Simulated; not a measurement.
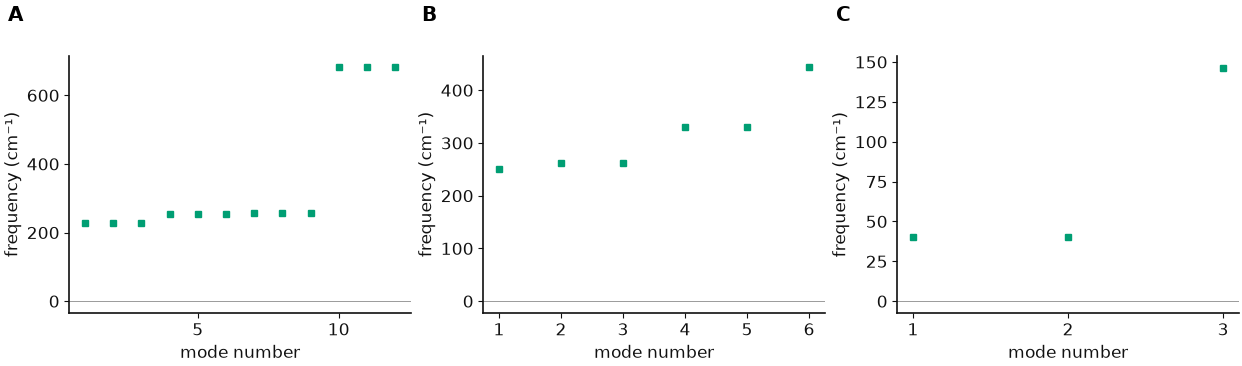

Each panel shows the zone-centre optical phonon frequencies (the three acoustic modes are left out) for one of these solids: Al₂Ru, I4/mmm (No. 139), 13.7 Å³/atom; Au, P6_3/mmc (No. 194), 17.0 Å³/atom; Ti₃AlC, Pm-3m (No. 221), 14.5 Å³/atom.

Computed with an electronic-structure code: harmonic phonon frequencies at the zone centre with atoms at rest in the given cell, without the long-range term of polar modes, the three translations left out, imaginary frequencies are negative; plane waves with PAW datasets, Γ-centred k mesh. Level: PBEsol, no spin polarisation.

Which panel belongs to which solid?

A is Ti₃AlC (modes from 226.6 to 681.6 cm⁻¹); B is Al₂Ru (modes from 250.2 to 443.4 cm⁻¹); C is Au (modes from 40.0 to 146.4 cm⁻¹).

For Al₂Ru, limits of the calculation: metal sensitive to the k mesh.

For Au, limits of the calculation: metal sensitive to the k mesh.

For Ti₃AlC, limits of the calculation: metal sensitive to the k mesh.

Time and hardware: 3 timed runs behind this (PBEsol phonon) needed 33 s to 4.3 min of wall time each, on 1 to 2 threads of various AMD EPYC, Arm Neoverse and Intel Xeon processors. The hosts were shared with other jobs. The program was a development build.
